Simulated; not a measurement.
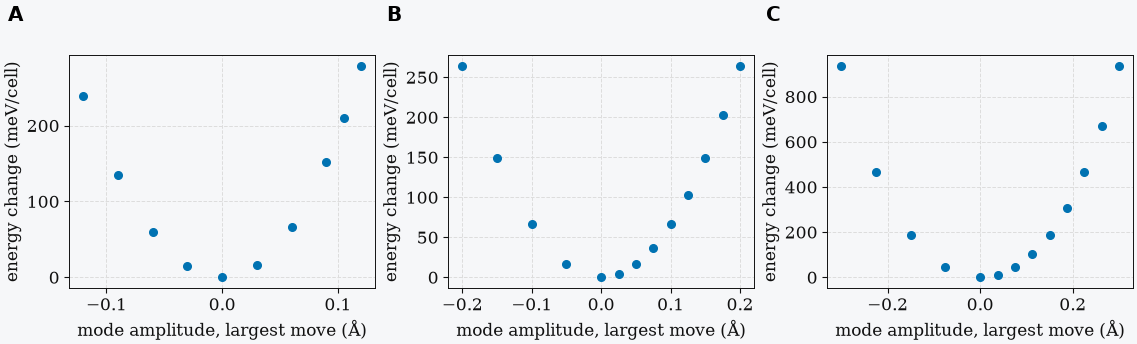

Each panel shows the energy change against mode amplitude for one of these solids: AlNi, P4/mmm (No. 123), 11.7 Å³/atom; AlNi₃, Fm-3m (No. 225), 11.0 Å³/atom; CoSi, P2_13 (No. 198), 10.5 Å³/atom.

Calculation: a normal mode of the cell frozen into a crystal at growing amplitude, by plane-wave density functional theory with PAW datasets, free energies less that of the undisturbed cell, pressure positive in compression; scalar-relativistic. Level: PBEsol, no spin polarisation.

Q: Which panel belongs to which solid?

A: A is CoSi (energy change from 0.0 meV/cell to 278.7 meV/cell); B is AlNi (energy change from 0.0 meV/cell to 264.3 meV/cell); C is AlNi₃ (energy change from 0.0 meV/cell to 936.4 meV/cell).

For AlNi, limits of the calculation: no spin polarisation, a magnetic state may lie lower.

For AlNi₃, limits of the calculation: no spin polarisation, a magnetic state may lie lower.

For CoSi, limits of the calculation: no spin polarisation, a magnetic state may lie lower.

Timing: 28 of the runs behind this (PBEsol single point; inputs of 2 to 8 atoms) took 5 to 35 s of wall time each (median 18 s), on 1 to 2 threads of various Arm Neoverse and Intel Xeon processors. The hosts were shared, and the program was a development build.
